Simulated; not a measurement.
## Electronic structure of Si7Ge in real space

```
CELL_PARAMETERS angstrom
-5.24081 0.00000 5.45918
5.67754 0.00000 5.45918
0.00000 5.45918 0.00000
ATOMIC_POSITIONS crystal
Si 0.00000 0.25278 0.24991
Si 0.50000 0.75278 0.24991
Si 0.25000 0.25000 0.50264
Si 0.75000 0.75000 0.50264
Si 0.75000 0.25000 0.50264
Si 0.25000 0.75000 0.50264
Si 0.50000 0.00000 0.00208
Si 0.00000 0.50000 0.00208
Si 0.50000 0.24722 0.24991
Si 0.00000 0.74722 0.24991
Si 0.25241 0.00000 0.74468
Si 0.75241 0.50000 0.74468
Si 0.74759 0.00000 0.74468
Si 0.24759 0.50000 0.74468
Ge 0.00000 0.00000 0.00347
Ge 0.50000 0.50000 0.00347
```

Space group Cmm2; a cell that goes back to a database of computed crystals (as listed there, or changed since), not necessarily the ambient phase.

These are results of DFT PBEsol, scalar-relativistic, plane waves, PAW, not measurements.

Core electrons are frozen (PAW), and the valence fields are smoothed inside the atomic spheres.

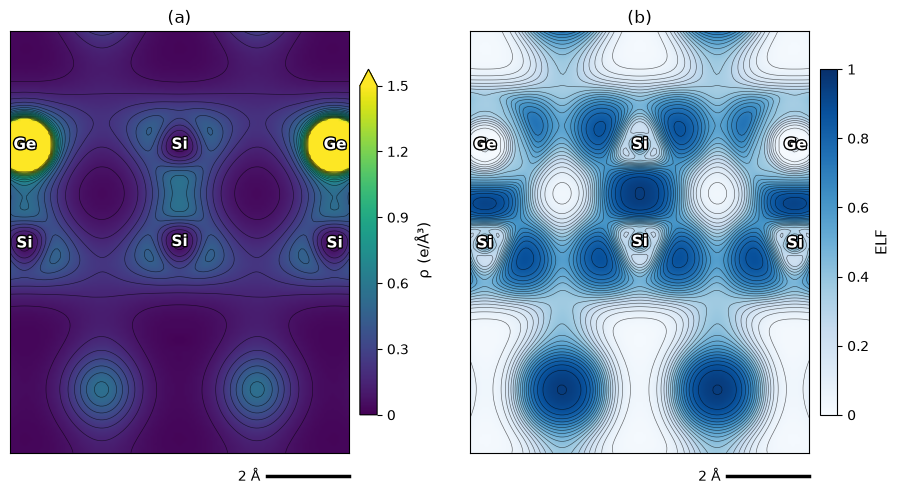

Figure 1. (a) valence electron density; (b) electron localisation function on the (011) plane of the conventional cell.

**Interpret the plot.**

- Atoms in the plane: Si and Ge.
- Si–Si (2.37 Å): ρ is about 0.55 e/Å³ halfway; the ELF peaks at about 0.95 between the atoms; a covalent bond.
- Si–Ge (2.40 Å): ρ is about 0.53 e/Å³ halfway; the ELF peaks at about 0.90 between the atoms, as expected for a shared electron pair.
- Between the atoms the lowest density in this plane is 0.01 e/Å³.

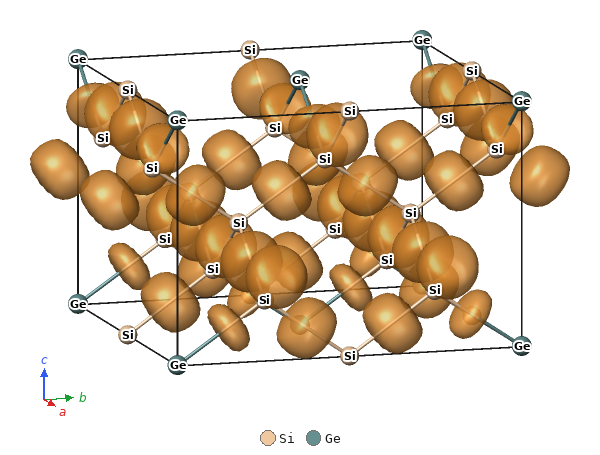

Figure 2. Isosurface of the electron localisation function at 0.8 (orange), seen slightly off an axis. Only the valence region is drawn (cores and ρ < 0.01 e/Å³ removed). Sticks mark near contacts.

**Describe the localisation domains.**

The surface consists of eight regions between bonded Ge–Si atoms (shared pairs) and 24 regions between bonded Si–Si atoms (shared pairs), counted in one cell of 16 atoms. Any copies at cell faces, edges or corners count once. Along the contacts the grid gives the following. Si–Si (2.34 Å): the ELF peaks at about 0.95 between the atoms, as expected for a covalent bond. Si–Ge (2.38 Å): the ELF peaks at about 0.90 between the atoms; localised, covalent bonding.

Cost: the PBEsol relaxation behind this (8 atoms in its input) needed 2.3 min of wall time on 2 threads of Arm Neoverse V2, with a peak memory of 0.88 GiB. Launch command: `dft run input.yaml --threads 2 --pin off --max-ram 5120MiB --backend cpu --events-out ev --progress --plain --runs-dir out`. The host was shared with other jobs. The program was a development build.
